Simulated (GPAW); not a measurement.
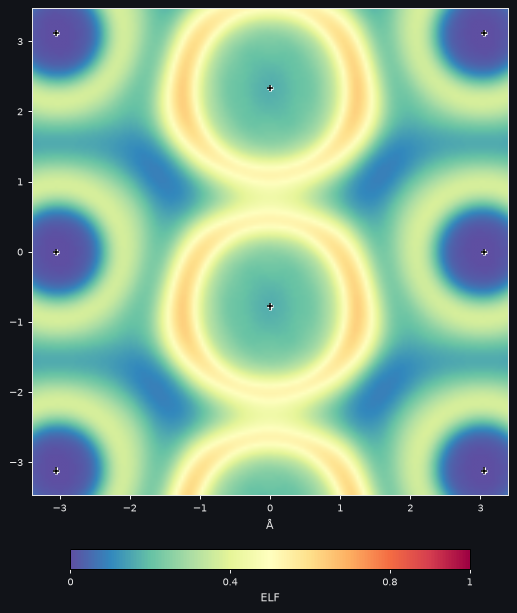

The ELF on a plane through atoms (crosses mark nuclei in the plane).

Level of theory: Kohn-Sham DFT of a periodic cell, PBEsol, PAW data sets made by gpaw-setup for the functional in GPAW.

Candidates:
A. HgTe, a = 6.09 Å, b = 6.09 Å, c = 3.12 Å, α = 90.00°, β = 90.00°, γ = 90.00°. Space group I-4m2; a cell that goes back to a database of computed crystals (as listed there, or changed since), not necessarily the ambient phase; computed pressure about −3 GPa in this cell.
B. Ba, a = 5.01 Å, b = 5.01 Å, c = 5.01 Å, α = 90.00°, β = 90.00°, γ = 90.00°. Space group Im-3m.
C. CuI, a = 6.06 Å, b = 6.06 Å, c = 6.06 Å, α = 90.00°, β = 90.00°, γ = 90.00°. Space group F-43m.

Question: Which system is this?

Answer: Candidate A: HgTe on the (010) plane of the conventional cell, which holds Hg and Te. Te–Te (3.12 Å): the ELF peaks at about 0.55 in the valence shell of Te, 1.2 Å from its nucleus, and is about 0.45 at the midpoint. Hg–Te (3.14 Å): the ELF peaks at about 0.60 in the valence shell of Te, 1.3 Å from its nucleus, and drops to about 0.25 between the two atoms.

Cost: 3 timed runs behind this (PBEsol single point) took 10 s to 1.7 min of wall time each, on one thread of Arm Neoverse V1 or Arm Neoverse V2. The hosts were shared with other jobs, which can slow a run.
